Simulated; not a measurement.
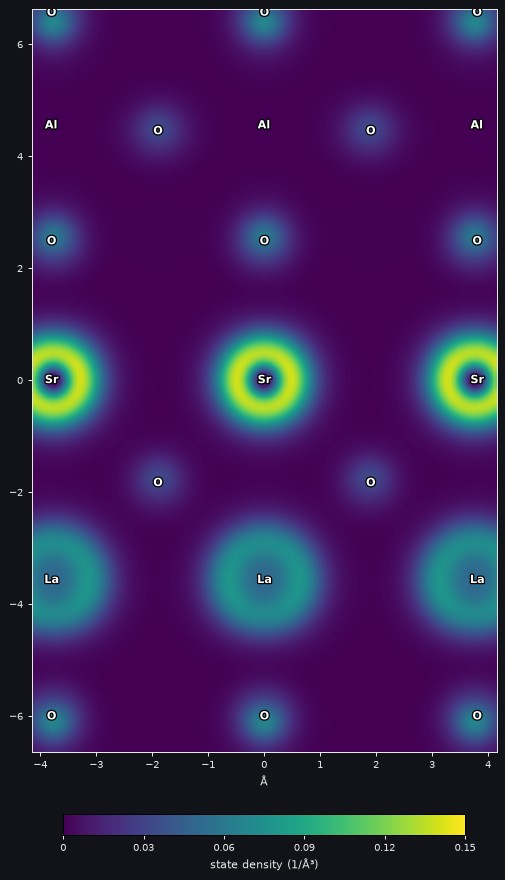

SrLaAlO4. Density of the Kohn–Sham states from −14.6 to −12.8 eV about the valence-band maximum (a separate group of bands (semicore or deep states)), scaled to one electron a cell: a map on the (010) plane of the conventional cell.

Space group I4mm. The cell comes from a database of computed structures, not from a measurement.

Level of theory: DFT PBE, scalar-relativistic, plane waves, PAW.

In a PAW calculation such maps are meaningful between the atoms, not at the nuclei.

```xyz
14
Lattice="3.8017 0.0000 0.0000 0.0000 3.8017 0.0000 0.0000 0.0000 12.5725" Properties=species:S:1:pos:R:3 pbc="T T T"
Sr    1.9009    1.9009    1.7876
Sr    0.0000    0.0000    8.0738
La    0.0000    0.0000    4.5021
La    1.9009    1.9009   10.7884
Al    0.0000    0.0000    0.0551
Al    1.9009    1.9009    6.3413
O     1.9009    1.9009    4.2671
O     0.0000    0.0000   10.5534
O     0.0000    0.0000    2.0654
O     1.9009    1.9009    8.3517
O     0.0000    1.9009    6.2340
O     1.9009    0.0000   12.5202
O     1.9009    0.0000    6.2340
O     0.0000    1.9009   12.5202
```

### Which atoms and orbitals make up these states?

Löwdin projections on the PAW files' atomic orbitals give Sr 4p (45 %), La 5p (40 %) and O 2s (10 %).
In space (atomic cells sized by Bader volumes) the density divides as Sr about 45 %, La about 40 %, O about 15 % and Al little.
It nearly vanishes midway along the shortest Al–O contact.
The group holds 12 electrons when full, in the cell of the calculation (7 atoms).

Cost: of two timed runs behind this (inputs of 7 atoms), the shorter took 19 s of wall time and the longer 54 s, on 2 threads of Arm Neoverse N1. Launch command: `dft run input.yaml --threads 2 --pin off --max-ram 4096MiB --backend cpu --events-out ev --progress --plain --runs-dir out`. The hosts were shared, so the times are rough. The program was a development build.
